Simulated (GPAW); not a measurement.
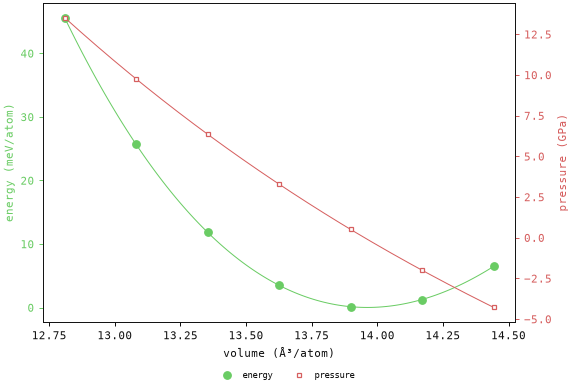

Plotted: energy and pressure against volume for BAs, space group F-43m (No. 216).

Cell as given: a = 3.378 Å, b = 3.378 Å, c = 3.378 Å, α = 60.00°, β = 60.00°, γ = 60.00°; 2 atoms.

How it was computed, with GPAW 26.7.0: PAW DFT in plane waves, on a grid or in atomic orbitals, no spin polarisation; energies at scaled volumes of the given cell, shape and fractions fixed, counted from the fit's minimum, third-order Birch-Murnaghan fit. Level: PBE.

```
         setting                                                value
          k mesh                                                8×8×8
     occupations                                          Fermi–Dirac
  smearing width                                              0.05 eV
      potentials  PAW data sets made by gpaw setup for the functional
     wave cutoff                                               800 eV
program settings                                             basis pw
```

The numbers behind the figure:

| volume (Å³/atom) | energy (meV/atom) | pressure (GPa) |
| --- | --- | --- |
| 12.81 | 45.62 | 13.52 |
| 13.08 | 25.67 | 9.75 |
| 13.35 | 11.82 | 6.35 |
| 13.63 | 3.48 | 3.28 |
| 13.90 | 0.12 | 0.50 |
| 14.17 | 1.26 | −2.01 |
| 14.44 | 6.47 | −4.29 |

The PBE equation of state behind this (2 atoms in its input) took 71 s of wall time on one thread of Arm Neoverse V1. The host was shared with other jobs.
